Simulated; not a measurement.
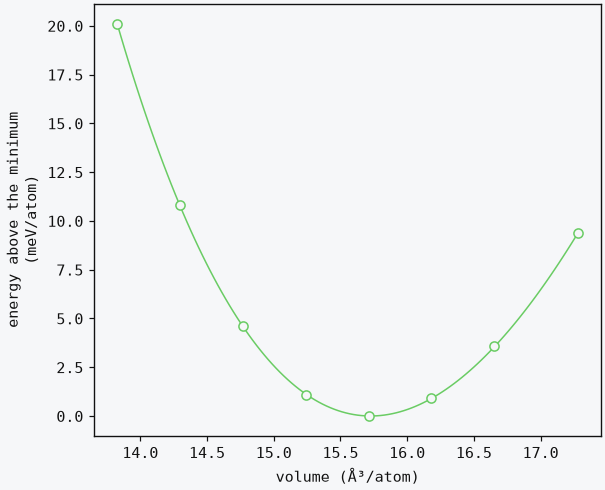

The plot gives the computed energy above the minimum against volume.

How it was computed, with an electronic-structure code: third-order Birch-Murnaghan fit to density functional energies at scaled volumes of the given relaxed cell, shape and atoms relaxed at each volume (as far as symmetry leaves them free); energies count from the fitted minimum; plane waves with PAW datasets, Γ-centred k mesh. Level: r2SCAN, no spin polarisation.

### For which of these solids was it computed?
A. Be₂Ag, Fd-3m (No. 227)
B. LiHS, Ama2 (No. 40)
C. Rb₂S, P6_3/mmc (No. 194)

B, LiHS: energy above the minimum from 0.0 meV/atom to 20.1 meV/atom, V0 15.73 Å³/atom, B0 22.8 GPa. The others give: Rb₂S, energy above the minimum from 0.0 meV/atom to 35.2 meV/atom, V0 32.72 Å³/atom, B0 18 GPa; Be₂Ag, energy above the minimum from 0.0 meV/atom to 81.1 meV/atom, V0 10.82 Å³/atom, B0 133 GPa.

Time and hardware: 24 of the runs behind this (inputs of 6 atoms) needed 11 s to 1.8 min of wall time each (median 58 s), on one thread of Arm Neoverse V1. The hosts were shared, and the program was a development build.
